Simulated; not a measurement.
## BN: 6 runs along one coordinate

System: BN (P1, 4 atoms in the cell).
Method: DFT r2SCAN, scalar-relativistic, plane waves, PAW, no spin polarisation.

The 6 runs differ only in the geometry, by a shift of atoms along one path in a fixed cell. The shift s is measured from run 4: B1 moves along the Cartesian direction (0.71, 0.71, 0.00), and B2 with it in fixed proportion. The structure derives from a Materials Project entry.

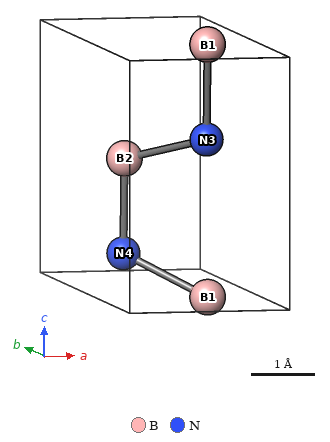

Figure 1. The structure of run 4 (ball-and-stick view of the cell of the calculation, seen at an oblique angle; atoms are numbered from 1 in the order of the input). An atom can appear more than once, as a periodic image.

## Input of run 4
```yaml
crystal:
  lattice:
    - [2.5539396017, 0.0, 0.0]
    - [-1.2769698009, 2.2117765748, 0.0]
    - [0.0, 0.0, 4.226855]
  atoms:
    - { symbol: B, position: [0.6775846527, 0.3413258538, 0.999724] }
    - { symbol: B, position: [0.3442513193, 0.6746591871, 0.499724] }
    - { symbol: "N", position: [0.6666666667, 0.3333333333, 0.625276] }
    - { symbol: "N", position: [0.3333333333, 0.6666666667, 0.125276] }
basis:
  ecutwfc: 500
kpoints:
  mp_grid: { grid: [12, 12, 6] }
hamiltonian:
  xc: r2scan
scf:
  occupations: { method: gaussian, width: 0.05 }
output:
  forces: true
  stress: true
  eigenvalues: true
```

Command:
```bash
dft run input.yaml --threads 1 --pin off --max-ram 2560MiB --backend cpu --events-out ev --progress --plain --runs-dir out
```

Lattice vectors (Å) and fractional positions of run 4:
```
   2.553940    0.000000    0.000000
  -1.276970    2.211777    0.000000
   0.000000    0.000000    4.226855
B   0.677585  0.341326  0.999724
B   0.344251  0.674659  0.499724
N   0.666667  0.333333  0.625276
N   0.333333  0.666667  0.125276
```

Run 3 differs from it as follows:
```diff
-    - { symbol: B, position: [0.6775846527, 0.3413258538, 0.999724] }
-    - { symbol: B, position: [0.3442513193, 0.6746591871, 0.499724] }
+    - { symbol: B, position: [0.6721256597, 0.3373295936, 0.999724] }
+    - { symbol: B, position: [0.3387923263, 0.6706629269, 0.499724] }
```

## Results, with one run withheld

```csv
run,shift s of B1 (Å),"free energy per atom, from the lowest run given (meV)",pressure (GPa),gap on the mesh (eV),force along the path (eV/Å)
1,−0.1250,56.86,−1.79,5.21,4.844
2,−0.0750,11.39,−4.00,5.55,2.428
3,−0.0125,?,?,?,?
4,0.0000,0.00,−4.56,5.69,−1.215
5,0.0125,4.75,−4.33,5.62,−1.822
6,0.0375,19.92,−3.59,5.47,−3.034
```

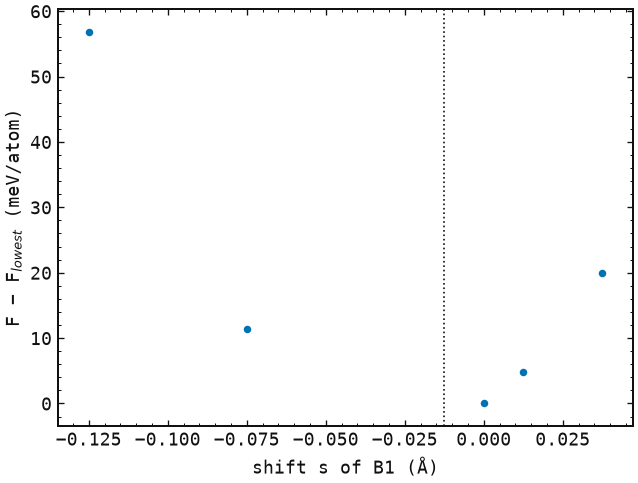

Figure 2. Free energy per atom of the runs given; the dotted line marks run 3.

Estimate the energy of run 3 from the others.

A cubic polynomial in the coordinate, fitted to the 5 runs given, misses them by at most 0.01 meV per atom. With x = s + 0.0300, it reads F = −3.6312 − 60.882 x + 6067.3 x² + 57.974 x³ (meV per atom). At run 3 it gives −2.84 meV per atom, and the run itself gives −2.85. The slope of the fit gives a force −dF/ds of −0.606 eV/Å along the path (summed over the atoms that move), and the printed forces give −0.608 eV/Å. The fit has its minimum at s = −0.0250 Å. The gap on the mesh lies between 5.21 eV (run 1) and 5.74 eV (run 3); run 3 has 5.74 eV. These are gaps of this functional on this mesh, which can miss the band edges; they aren't the measured gap.

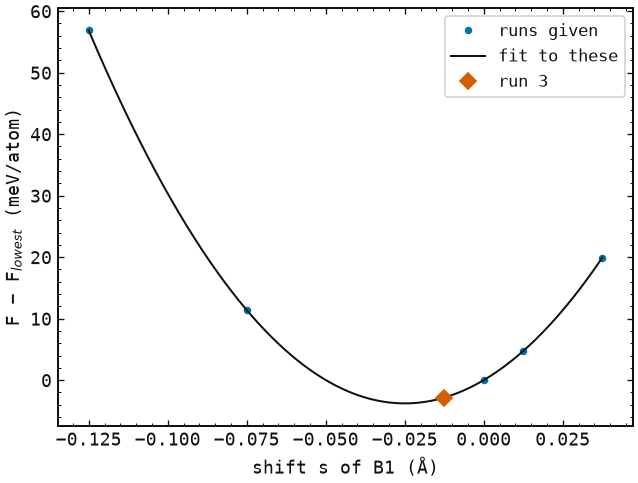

Figure 3. The fit and the withheld run.

## Output, shortened to warnings, some set-up lines, iterations and results (run 3)
```
Basis set: ecut = 500 eV, 591 PW (Γ), exchange–correlation on 80×80×128 points (64 copies of the dense FFT grid, shifted against one another)
Symmetry: 1 space group operations
k-points: 436 of 864 (time reversal used)
Initial density: superposition of atomic densities (neutral atoms: chi_scale 0, normalization atom), corrected by the library's trained network
[...]
SCF iter   1: F=—  HF=-1087.742945 eV  |F-HF|=—  |Δ(HF+E_count)|=         —  Δρ=1.02e-2  dr2=1.66e-2  dr2_τ=6.27e-1  ethr=1.77e-3  ⟨swp⟩=6.2  Hψ=31794  notcnv=0
SCF iter   2: F=—  HF=-1087.927533 eV  |F-HF|=—  |Δ(HF+E_count)|=   1.85e-1  Δρ=6.33e-3  dr2=3.80e-3  dr2_τ=2.55e-4  ethr=1.04e-4  ⟨swp⟩=2.1  Hψ=14033  notcnv=0
SCF iter   3: F=—  HF=-1087.927951 eV  |F-HF|=—  |Δ(HF+E_count)|=   4.18e-4  Δρ=5.21e-4  dr2=2.71e-5  dr2_τ=4.00e-5  ethr=2.37e-5  ⟨swp⟩=2.5  Hψ=9023  notcnv=0
SCF iter   4: F=—  HF=-1087.927968 eV  |F-HF|=—  |Δ(HF+E_count)|=   1.69e-5  Δρ=1.04e-4  dr2=9.79e-7  dr2_τ=1.25e-7  ethr=1.70e-7  ⟨swp⟩=2.2  Hψ=8712  notcnv=0
SCF iter   5: F=—  HF=-1087.927969 eV  |F-HF|=—  |Δ(HF+E_count)|=   4.98e-7  Δρ=3.60e-5  dr2=2.63e-7  dr2_τ=1.60e-8  ethr=6.12e-9  ⟨swp⟩=2.0  Hψ=8609  notcnv=0
SCF iter   6: F=-1087.927969 eV  HF=-1087.927969 eV  |F-HF|=7.73e-10  |Δ(HF+E_count)|=   2.57e-8  Δρ=7.06e-6  dr2=4.96e-9  dr2_τ=6.98e-10  ethr=6.25e-10  ⟨swp⟩=5.0  Hψ=23920  …
SCF 1 converged in 6 iterations: F = -1087.927969 eV  dr2 = 4.96e-9
SCF converged after 6 iterations
Free energy (F): -1087.927969 eV
Harris-Foulkes:  -1087.927969 eV  (|F-HF|=7.73e-10)
Internal energy: -1087.927969 eV  (E = F + TS)
E sigma→0 (E₀):  -1087.927969 eV
Fermi energy:    13.887182 eV
--- Per-component energies (eV) ---
  E_band       = 42.069711
  E_kinetic    = 370.711492
  E_local      = -354.370964  (includes V_loc(G=0)·N_el)
  E_nonlocal   = 111.557445
  E_hartree    = 100.714345
  E_xc         = -184.337413
  E_vxc        = -255.124369  (∫ρ·V_xc dr)
  E_paw        = -418.787211  (= ΣΔE_a)
  E_vpaw       = -46.114718  (= ΣTr[D̂ρ^β])
  E_aug_tail   = 0.000046  (compensation charges beyond the density's cutoff)
  E_vtau       = 13.981718  (kinetic-family band-sum trace: ∫τ·v_τ [+ j·A + Jᵃ·Aᵃ] dr)
  E_ewald      = -713.319696
  E_core_change = -0.096013  (= ΣΔE_core)
  E_smearing   = -0.000000  (= −TS)
  E_closure    = -0.000000  (closes the sum)
  Σ components = -1087.927969   (vs F -1087.927969, Δ=0.00e0)
--- Forces (eV/Å), atoms counted from 1 ---
  atom   1  B     -0.22009412    -0.21480929     0.02055853
  atom   2  B     -0.20952094    -0.21480555     0.02067403
  atom   3  N      0.20910895     0.21480266    -0.02064043
  atom   4  N      0.22049845     0.21480457    -0.02060723
  max |Σ_I F_I| component: 1.51e-5 eV/Å
--- Stress (GPa, compression-positive) ---
       -4.458546       0.029561       0.201489
        0.029561      -4.458598       0.201490
        0.201490       0.201488      -5.166395
  P = ⅓ Tr σ = -4.6945 GPa (-46.945 kbar)
```

Run times: 6 timed runs behind this (r2SCAN single point; inputs of 4 atoms) took 39 to 49 s of wall time each (median 45 s), on one thread of Intel Xeon at 2.5 GHz (Skylake/Cascade Lake). The hosts were shared, and the program was a development build.
